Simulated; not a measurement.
## Al9Cu4: nudged elastic band (part 1 of 3)

The run: nudged elastic band of Al9Cu4 (defect cell, 13 atoms in the cell). Method and program: DFT PBE, scalar-relativistic, plane waves, PAW, no spin polarisation.

The structure derives from a Materials Project entry. It belongs to a series of runs on one base structure; here: climbing-image band for the jump of Al by 4.09 A.

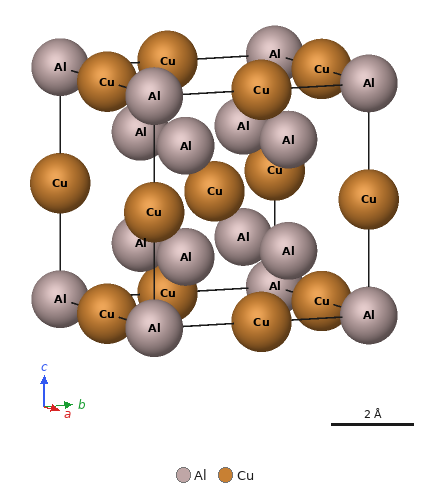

Fig. 1: The input geometry (spheres-only view of the cell of the calculation, seen slightly off an axis).

### Results in brief

| quantity | value |
| --- | --- |
| outcome | converged |
| highest image above the start | 0.759 eV |
| highest image above the end | 0.759 eV |
| electrons treated | 103 |
| hardware | 4 threads of Intel Xeon (Sapphire Rapids), 16 GiB of memory available, shared host |
| wall time | 29 min (CPU time 1.6 h) |
| peak memory | 1.7 GiB |

The order of the saddle point was not checked.

### Input file
```yaml
crystal:
  lattice:
    - [0.0, 0.0, -5.7824626538]
    - [4.0892560504, -4.0892560504, 0.0]
    - [-4.0892560504, -4.0892560504, 0.0]
  atoms:
    - { symbol: Al, position: [0.2603520707, 0.7396751569, 0.2602833634] }
    - { symbol: Al, position: [0.7396389802, 0.2604082666, 0.2604056276] }
    - { symbol: Al, position: [0.2603479894, 0.2602818103, 0.7396766852] }
    - { symbol: Al, position: [0.7397059099, 0.7396198739, 0.739617184] }
    - { symbol: Al, position: [0.260378223, 0.2603159889, 0.260313122] }
    - { symbol: Al, position: [0.7396706095, 0.739587652, 0.2603746712] }
    - { symbol: Al, position: [0.260320795, 0.7397084988, 0.7397056064] }
    - { symbol: Al, position: [0.7396752816, 0.2603728519, 0.7395894073] }
    - { symbol: Cu, position: [0.5001992786, 2.871e-07, 3.137e-07] }
    - { symbol: Cu, position: [-3.82e-08, 0.4999349707, -3.137e-07] }
    - { symbol: Cu, position: [0.4999079644, 0.5000298154, 0.5000342982] }
    - { symbol: Cu, position: [3.82e-08, -2.871e-07, 0.4999251675] }
    - { symbol: Al, position: [-0.0001180109, 3.72105e-05, 4.29182e-05] }
basis:
  ecutwfc: 420
  xc_grid: 2
kpoints:
  mp_grid: { grid: [4, 4, 4], shift: [0.5, 0.5, 0.5] }
hamiltonian:
  xc: pbe
scf:
  occupations: { method: gaussian, width: 0.1 }
output:
  forces: true
neb:
  images: 5
  f_tol: 0.05
  max_iterations: 70
  order_check: false
  final_atoms:
    - { symbol: Al, position: [0.2397059099, 0.7396198739, 0.239617184] }
    - { symbol: Al, position: [0.7603479894, 0.2602818103, 0.2396766852] }
    - { symbol: Al, position: [0.2396389802, 0.2604082666, 0.7604056276] }
    - { symbol: Al, position: [0.7603520707, 0.7396751569, 0.7602833634] }
    - { symbol: Al, position: [0.2396752816, 0.2603728519, 0.2395894073] }
    - { symbol: Al, position: [0.760320795, 0.7397084988, 0.2397056064] }
    - { symbol: Al, position: [0.2396706095, 0.739587652, 0.7603746712] }
    - { symbol: Al, position: [0.760378223, 0.2603159889, 0.760313122] }
    - { symbol: Cu, position: [0.5000000382, -2.871e-07, -7.48325e-05] }
    - { symbol: Cu, position: [-9.20356e-05, 0.5000298154, 3.42982e-05] }
    - { symbol: Cu, position: [0.4999999618, 0.4999349707, 0.4999996863] }
    - { symbol: Cu, position: [0.0001992786, 2.871e-07, 0.5000003137] }
    - { symbol: Al, position: [-0.5001180109, 3.72105e-05, -0.4999570818] }
```

Launch command:
```bash
dft run input.yaml --threads 4 --pin off --max-ram 8192MiB --backend cpu --events-out ev --progress --plain --runs-dir out
```

### The program's output
```
Warning: neb: disabling space-group detection — the band's intermediate images generally break the endpoint symmetry, so no spatial operation reduces the k-mesh or symmetrises the density, except that a semilocal band can use its path's symmetry ahead of convergence; time reversal is kept, so that k and −k are solved as one point where they differ and the mesh holds both, and exact exchange and, on two spinor components, a DFT+U term hold to it where the run has them: on two components no moment then forms, and a state that bears one, which a typed moment (crystal.atoms[].spin; refused beside efield: under a hybrid functional) reaches, can lie lower, under hf by electronvolts; crystal.symmetry.detect: false (a key that needs symmetry detection or time reversal refuses this as the deck is read) with time_reversal: false beside it drops time reversal too
Engine: dft, x86_64-unknown-linux-gnu
Pseudopotentials: kind: paw
Pseudopotential: Al, paw, valence charge 3, recommended cutoff 420 eV (normal), Al.paw
Pseudopotential: Cu, paw, valence charge 19, recommended cutoff 420 eV (normal), Cu.paw
Functional definition: PBE
  parameter kappa = 0.804
  parameter beta = 0.06672455060314922
  exchange = pbe_x(kappa = kappa, mu = beta*pi^2/3)
  correlation = pbe_c(beta = beta)
parallel-image band execution: 2 concurrent image workers
NEB image 0
Crystal: 13 atoms, lattice volume = 193.389 Å³
Basis set: ecut = 420 eV, 3791 PW (Γ), exchange–correlation on 80×80×80 points (8 copies of the dense FFT grid, shifted against one another)
Bands: 65, of which v1, the nominal top of the filled ones, is band 52 counted from 1 (51 counted from 0)
Symmetry: 1 space group operations
k-points: 32 of 64 (time reversal used)
Non-local potential: Al, projectors of the file, l = 0: 2, l = 1: 2, l = 2: 1
Non-local potential: Cu, projectors of the file, l = 0: 3, l = 1: 2, l = 2: 3, l = 3: 1
PAW form: soft (Blöchl's): semilocal exchange-correlation on the pseudo side does not see the compensation charge
PAW one-centre angular grid: Al, 110 points (default); XC on 64 Gauss nodes
PAW one-centre angular grid: Cu, 590 points (default); XC on 64 Gauss nodes
Initial density: superposition of atomic densities (neutral atoms: chi_scale 0, normalization atom), corrected by the library's trained network
Initial wavefunctions: pseudopotential atomic-orbital guess
Functional: x = pbe(κ = 0.804, μ = 0.2195149727645171), c = pbe(β = 0.06672455060314922)
SCF iter   1: F=—  HF=-31339.243707 eV  |F-HF|=—  |Δ(HF+E_count)|=         —  Δρ=4.21e-3  dr2=2.66e-2  ethr=1.77e-3  ⟨swp⟩=7.3  Hψ=8970  notcnv=0  defer=2
preconditioner: auto → Resta (q_TF=auto, 2.456 Å⁻¹)  ε∞=10.3  [insulator: Δε(μ)=0.102 eV  Ē_g=7.361 eV  σ=0.100 eV  W_gap=0.51  n_scr=56 (ndim 8)  ℏωp=22.5 eV  f_vac=0.000  D(μ)=6.82/eV (n_scr^D=56)  ε∞_Penn≈10.3]
SCF iter   2: F=—  HF=-31339.242758 eV  |F-HF|=—  |Δ(HF+E_count)|=   9.48e-4  Δρ=1.41e-3  dr2=3.20e-3  ethr=2.58e-5  ⟨swp⟩=2.0  Hψ=3276  notcnv=0  defer=6
SCF iter   3: F=—  HF=-31339.242144 eV  |F-HF|=—  |Δ(HF+E_count)|=   6.14e-4  Δρ=8.62e-4  dr2=1.82e-3  ethr=3.11e-6  ⟨swp⟩=2.2  Hψ=2998  notcnv=0  defer=6
SCF iter   4: F=—  HF=-31339.241886 eV  |F-HF|=—  |Δ(HF+E_count)|=   2.58e-4  Δρ=1.15e-4  dr2=2.86e-5  ethr=1.77e-6  ⟨swp⟩=2.0  Hψ=2474  notcnv=0  defer=6
SCF iter   5: F=—  HF=-31339.241684 eV  |F-HF|=—  |Δ(HF+E_count)|=   2.02e-4  Δρ=1.64e-4  dr2=3.96e-5  ethr=2.77e-8  ⟨swp⟩=2.0  Hψ=3556  notcnv=0  defer=6
SCF iter   6: F=—  HF=-31339.241680 eV  |F-HF|=—  |Δ(HF+E_count)|=   4.28e-6  Δρ=5.90e-5  dr2=4.42e-6  ethr=2.77e-8  ⟨swp⟩=2.0  Hψ=2846  notcnv=0  defer=6
SCF iter   7: F=—  HF=-31339.241679 eV  |F-HF|=—  |Δ(HF+E_count)|=   5.90e-7  Δρ=1.99e-5  dr2=6.35e-7  ethr=4.30e-9  ⟨swp⟩=3.0  Hψ=3778  notcnv=0  defer=6
SCF iter   8: F=-31339.241679 eV  HF=-31339.241679 eV  |F-HF|=7.97e-9  |Δ(HF+E_count)|=   4.99e-8  Δρ=3.04e-6  dr2=2.17e-8  ethr=9.71e-11  ⟨swp⟩=3.0  Hψ=6837  notcnv=0
SCF 1 converged in 8 iterations: F = -31339.241679 eV  dr2 = 2.17e-8
  greatest PAW one-centre occupation: 1.000 electrons in one spin orbital (limit 2), on the Cu atom at site 8 (counted from 0), in its partial waves of l = 0
NSCF: frozen V_eff on 32 k-points
NEB image 6
SCF iter   1: F=—  HF=-31339.243749 eV  |F-HF|=—  |Δ(HF+E_count)|=         —  Δρ=4.20e-3  dr2=2.65e-2  ethr=1.77e-3  ⟨swp⟩=7.4  Hψ=8991  notcnv=0  defer=3
SCF iter   2: F=—  HF=-31339.242755 eV  |F-HF|=—  |Δ(HF+E_count)|=   9.95e-4  Δρ=1.41e-3  dr2=3.19e-3  ethr=2.57e-5  ⟨swp⟩=2.0  Hψ=3305  notcnv=0  defer=5
SCF iter   3: F=—  HF=-31339.242142 eV  |F-HF|=—  |Δ(HF+E_count)|=   6.13e-4  Δρ=8.61e-4  dr2=1.82e-3  ethr=3.10e-6  ⟨swp⟩=2.2  Hψ=2977  notcnv=0  defer=5
SCF iter   4: F=—  HF=-31339.241886 eV  |F-HF|=—  |Δ(HF+E_count)|=   2.57e-4  Δρ=1.15e-4  dr2=2.84e-5  ethr=1.76e-6  ⟨swp⟩=2.0  Hψ=2474  notcnv=0  defer=5
SCF iter   5: F=—  HF=-31339.241684 eV  |F-HF|=—  |Δ(HF+E_count)|=   2.02e-4  Δρ=1.64e-4  dr2=3.94e-5  ethr=2.76e-8  ⟨swp⟩=2.0  Hψ=3556  notcnv=0  defer=5
SCF iter   6: F=—  HF=-31339.241680 eV  |F-HF|=—  |Δ(HF+E_count)|=   4.16e-6  Δρ=6.39e-5  dr2=4.94e-6  ethr=2.76e-8  ⟨swp⟩=2.0  Hψ=3420  notcnv=0  defer=5
SCF iter   7: F=—  HF=-31339.241679 eV  |F-HF|=—  |Δ(HF+E_count)|=   7.41e-7  Δρ=1.78e-5  dr2=5.16e-7  ethr=4.79e-9  ⟨swp⟩=2.1  Hψ=2720  notcnv=0  defer=5
SCF iter   8: F=-31339.241679 eV  HF=-31339.241679 eV  |F-HF|=5.62e-9  |Δ(HF+E_count)|=   1.79e-8  Δρ=2.82e-6  dr2=2.08e-8  ethr=9.71e-11  ⟨swp⟩=4.0  Hψ=6644  notcnv=0
SCF 2 converged in 8 iterations: F = -31339.241679 eV  dr2 = 2.08e-8
[... from here on the iterations of each SCF are left out, up to the last one ...]
NSCF: frozen V_eff on 32 k-points
NEB end point (image 0): max|allowed force component| = 1.093e-3 eV/Å (the criterion of neb.relax_end_points is 1.000e-2)
NEB end point (image 6): max|allowed force component| = 1.093e-3 eV/Å (the criterion of neb.relax_end_points is 1.000e-2)
NEB image 1
preconditioner: auto → Resta (q_TF=auto, 2.456 Å⁻¹)  ε∞=10.3  [insulator: Δε(μ)=0.133 eV  Ē_g=7.392 eV  σ=0.100 eV  W_gap=0.60  n_scr=56 (ndim 8)  ℏωp=22.5 eV  f_vac=0.000  D(μ)=5.33/eV (n_scr^D=32)  ε∞_Penn≈10.3]
SCF 3 converged in 8 iterations: F = -31336.709631 eV  dr2 = 5.50e-8
NEB image 2
preconditioner: auto → Kerker (q_TF=auto, 2.456 Å⁻¹)  [metal: Δε(μ)=0.063 eV  Ē_g=7.439 eV  σ=0.100 eV  W_gap=0.34  n_scr=56 (ndim 8)  ℏωp=22.5 eV  f_vac=0.000  D(μ)=3.53/eV (n_scr^D=18)]
SCF 4 converged in 9 iterations: F = -31325.697166 eV  dr2 = 8.62e-8
NEB image 3
preconditioner: auto → Kerker (q_TF=auto, 2.456 Å⁻¹)  [metal: Δε(μ)=0.040 eV  Ē_g=7.480 eV  σ=0.100 eV  W_gap=0.22  n_scr=56 (ndim 8)  ℏωp=22.5 eV  f_vac=0.000  D(μ)=3.94/eV (n_scr^D=26)]
SCF 5 converged in 10 iterations: F = -31316.010742 eV  dr2 = 1.41e-8
NEB image 4
SCF 6 converged in 9 iterations: F = -31325.703244 eV  dr2 = 9.35e-8
NEB image 5
SCF 7 converged in 8 iterations: F = -31336.711442 eV  dr2 = 5.67e-8
NEB iter   1: max|band force component| = 2.393e1 eV/Å  barrier→ = 23.2309 eV  barrier← = 23.2309 eV  Δτ_max = 0.2000 Å  (60 SCF iters)
NEB image 1
Initial density: handed on by an earlier stage of this run
Initial wavefunctions: those handed on with the density
preconditioner: auto → Kerker (q_TF=auto, 2.456 Å⁻¹)  [metal: Δε(μ)=0.049 eV  Ē_g=7.360 eV  σ=0.100 eV  W_gap=0.27  n_scr=56 (ndim 8)  ℏωp=22.5 eV  f_vac=0.000  D(μ)=5.04/eV (n_scr^D=26)]
SCF 8 converged in 9 iterations: F = -31337.942854 eV  dr2 = 2.73e-8
NEB image 2
preconditioner: auto → Resta (q_TF=auto, 2.456 Å⁻¹)  ε∞=10.2  [insulator: Δε(μ)=0.139 eV  Ē_g=7.434 eV  σ=0.100 eV  W_gap=0.65  n_scr=56 (ndim 8)  ℏωp=22.5 eV  f_vac=0.000  D(μ)=3.33/eV (n_scr^D=18)  ε∞_Penn≈10.2]
SCF 9 converged in 9 iterations: F = -31331.414529 eV  dr2 = 1.10e-8
NEB image 3
preconditioner: auto → Kerker (q_TF=auto, 2.456 Å⁻¹)  [metal: Δε(μ)=0.084 eV  Ē_g=7.449 eV  σ=0.100 eV  W_gap=0.39  n_scr=56 (ndim 8)  ℏωp=22.5 eV  f_vac=0.000  D(μ)=3.32/eV (n_scr^D=18)]
SCF 10 converged in 10 iterations: F = -31326.640520 eV  dr2 = 1.52e-8
NEB image 4
preconditioner: auto → Resta (q_TF=auto, 2.456 Å⁻¹)  ε∞=10.2  [insulator: Δε(μ)=0.139 eV  Ē_g=7.433 eV  σ=0.100 eV  W_gap=0.65  n_scr=56 (ndim 8)  ℏωp=22.5 eV  f_vac=0.000  D(μ)=3.33/eV (n_scr^D=18)  ε∞_Penn≈10.2]
SCF 11 converged in 9 iterations: F = -31331.439792 eV  dr2 = 1.09e-8
NEB image 5
preconditioner: auto → Kerker (q_TF=auto, 2.456 Å⁻¹)  [metal: Δε(μ)=0.050 eV  Ē_g=7.360 eV  σ=0.100 eV  W_gap=0.27  n_scr=56 (ndim 8)  ℏωp=22.5 eV  f_vac=0.000  D(μ)=5.04/eV (n_scr^D=26)]
SCF 12 converged in 9 iterations: F = -31337.948783 eV  dr2 = 2.74e-8
NEB iter   2: max|band force component| = 1.273e1 eV/Å  barrier→ = 12.6012 eV  barrier← = 12.6012 eV  Δτ_max = 0.2000 Å  (46 SCF iters)
[... from here on the SCF iterations and repeated set-up lines of each step are left out, up to the last step ...]
NEB image 1
SCF 13 converged in 8 iterations: F = -31338.169654 eV  dr2 = 4.45e-8
NEB image 2
SCF 14 converged in 9 iterations: F = -31334.046058 eV  dr2 = 1.87e-8
NEB image 3
SCF 15 converged in 9 iterations: F = -31330.890292 eV  dr2 = 7.95e-8
NEB image 4
SCF 16 converged in 9 iterations: F = -31334.052630 eV  dr2 = 1.80e-8
NEB image 5
SCF 17 converged in 8 iterations: F = -31338.173117 eV  dr2 = 4.53e-8
NEB iter   3: max|band force component| = 1.080e0 eV/Å  barrier→ = 8.3514 eV  barrier← = 8.3514 eV  Δτ_max = 0.0418 Å  (43 SCF iters)
NEB image 1
SCF 18 converged in 8 iterations: F = -31338.168337 eV  dr2 = 3.08e-8
NEB image 2
SCF 19 converged in 7 iterations: F = -31334.155249 eV  dr2 = 7.57e-8
NEB image 3
SCF 20 converged in 8 iterations: F = -31330.935818 eV  dr2 = 3.57e-8
NEB image 4
SCF 21 converged in 7 iterations: F = -31334.161239 eV  dr2 = 7.54e-8
NEB image 5
SCF 22 converged in 8 iterations: F = -31338.171591 eV  dr2 = 3.13e-8
NEB iter   4: max|band force component| = 1.764e-1 eV/Å  barrier→ = 8.3059 eV  barrier← = 8.3059 eV  CI = image 3  Δτ_max = 0.0169 Å  (38 SCF iters)
NEB image 1
SCF 23 converged in 6 iterations: F = -31338.157015 eV  dr2 = 1.60e-8
NEB image 2
SCF 24 converged in 7 iterations: F = -31334.162708 eV  dr2 = 7.61e-9
NEB image 3
SCF 25 converged in 6 iterations: F = -31330.941496 eV  dr2 = 9.43e-8
NEB image 4
SCF 26 converged in 7 iterations: F = -31334.165679 eV  dr2 = 7.68e-9
NEB image 5
SCF 27 converged in 6 iterations: F = -31338.159676 eV  dr2 = 1.62e-8
NEB iter   5: max|band force component| = 6.077e-2 eV/Å  barrier→ = 8.3002 eV  barrier← = 8.3002 eV  CI = image 3  Δτ_max = 0.0130 Å  (32 SCF iters)
NEB image 1
SCF 28 converged in 6 iterations: F = -31338.149514 eV  dr2 = 8.80e-8
NEB image 2
SCF 29 converged in 6 iterations: F = -31334.159264 eV  dr2 = 2.85e-8
NEB image 3
SCF 30 converged in 6 iterations: F = -31330.945651 eV  dr2 = 6.24e-8
NEB image 4
SCF 31 converged in 6 iterations: F = -31334.161761 eV  dr2 = 3.05e-8
NEB image 5
SCF 32 converged in 6 iterations: F = -31338.152128 eV  dr2 = 8.79e-8
NEB iter   6: max|band force component| = 1.953e-1 eV/Å  barrier→ = 8.2960 eV  barrier← = 8.2960 eV  CI = image 3  Δτ_max = 0.0065 Å  (30 SCF iters)
NEB image 1
SCF 33 converged in 6 iterations: F = -31338.149536 eV  dr2 = 2.33e-8
NEB image 2
SCF 34 converged in 6 iterations: F = -31334.161859 eV  dr2 = 6.88e-9
NEB image 3
SCF 35 converged in 6 iterations: F = -31330.950082 eV  dr2 = 3.06e-8
NEB image 4
SCF 36 converged in 6 iterations: F = -31334.164386 eV  dr2 = 6.94e-9
NEB image 5
SCF 37 converged in 6 iterations: F = -31338.152200 eV  dr2 = 2.30e-8
NEB iter   7: max|band force component| = 2.718e-1 eV/Å  barrier→ = 8.2916 eV  barrier← = 8.2916 eV  CI = image 3  Δτ_max = 0.0130 Å  (30 SCF iters)
NEB image 1
SCF 38 converged in 6 iterations: F = -31338.150408 eV  dr2 = 3.01e-8
NEB image 2
SCF 39 converged in 6 iterations: F = -31334.168945 eV  dr2 = 1.93e-8
NEB image 3
SCF 40 converged in 6 iterations: F = -31330.963189 eV  dr2 = 7.22e-8
NEB image 4
SCF 41 converged in 6 iterations: F = -31334.171460 eV  dr2 = 1.91e-8
NEB image 5
SCF 42 converged in 6 iterations: F = -31338.153030 eV  dr2 = 3.02e-8
NEB iter   8: max|band force component| = 4.223e-1 eV/Å  barrier→ = 8.2785 eV  barrier← = 8.2785 eV  CI = image 3  Δτ_max = 0.0259 Å  (30 SCF iters)
NEB image 1
SCF 43 converged in 7 iterations: F = -31338.150528 eV  dr2 = 3.41e-8
NEB image 2
SCF 44 converged in 7 iterations: F = -31334.191189 eV  dr2 = 1.98e-8
NEB image 3
SCF 45 converged in 8 iterations: F = -31331.005917 eV  dr2 = 2.19e-8
NEB image 4
SCF 46 converged in 7 iterations: F = -31334.193621 eV  dr2 = 2.04e-8
NEB image 5
SCF 47 converged in 7 iterations: F = -31338.153064 eV  dr2 = 3.39e-8
NEB iter   9: max|band force component| = 7.158e-1 eV/Å  barrier→ = 8.2358 eV  barrier← = 8.2358 eV  CI = image 3  Δτ_max = 0.0517 Å  (36 SCF iters)
NEB image 1
SCF 48 converged in 8 iterations: F = -31338.147448 eV  dr2 = 1.42e-8
NEB image 2
SCF 49 converged in 7 iterations: F = -31334.268382 eV  dr2 = 6.05e-8
NEB image 3
SCF 50 converged in 8 iterations: F = -31331.158704 eV  dr2 = 6.96e-8
NEB image 4
SCF 51 converged in 7 iterations: F = -31334.270650 eV  dr2 = 6.08e-8
NEB image 5
SCF 52 converged in 8 iterations: F = -31338.149845 eV  dr2 = 1.41e-8
NEB iter  10: max|band force component| = 1.237e0 eV/Å  barrier→ = 8.0830 eV  barrier← = 8.0830 eV  CI = image 3  Δτ_max = 0.1027 Å  (38 SCF iters)
NEB image 1
SCF 53 converged in 8 iterations: F = -31338.131072 eV  dr2 = 5.18e-8
NEB image 2
SCF 54 converged in 8 iterations: F = -31334.544416 eV  dr2 = 2.71e-8
NEB image 3
SCF 55 converged in 9 iterations: F = -31331.710262 eV  dr2 = 3.44e-8
NEB image 4
SCF 56 converged in 8 iterations: F = -31334.546281 eV  dr2 = 2.71e-8
```
